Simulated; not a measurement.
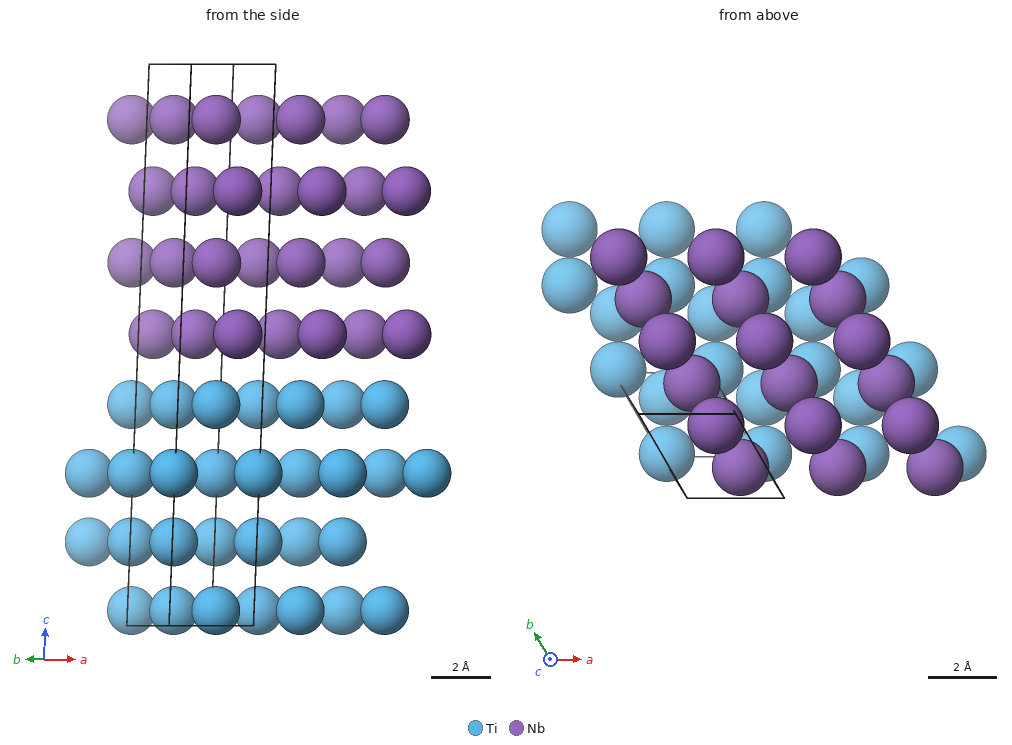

A spheres-only picture of a periodic stack of two materials, seen from the side and from above; the box is the simulation cell in a reduced setting, and 3×3 cells are drawn in the plane (a layer on the cell's face shows at both ends).

Question: Which materials form the stack, and in what orientation?

Answer: Ti (1 1 1) (Fm-3m, 4 atoms) and Nb (1 1 1) (Fm-3m, 4 atoms).

Question: Give the in-plane cell and the period of the stack.

Answer: The in-plane vectors are 2.87 and 2.87 Å long, those of Ti, to which Nb is strained; the stack repeats after 19.1 Å.

The atoms and the stacking vector were relaxed with the program, DFT PBEsol, scalar-relativistic, plane waves, PAW, the in-plane cell held. The two parents, named as they started, are listed structures, not always the stable forms, and thin layers can change their stacking on relaxation.

The PBEsol cell relaxation behind this (8 atoms in its input) needed 4.5 min on one thread (processor not recorded). The program was a development build.
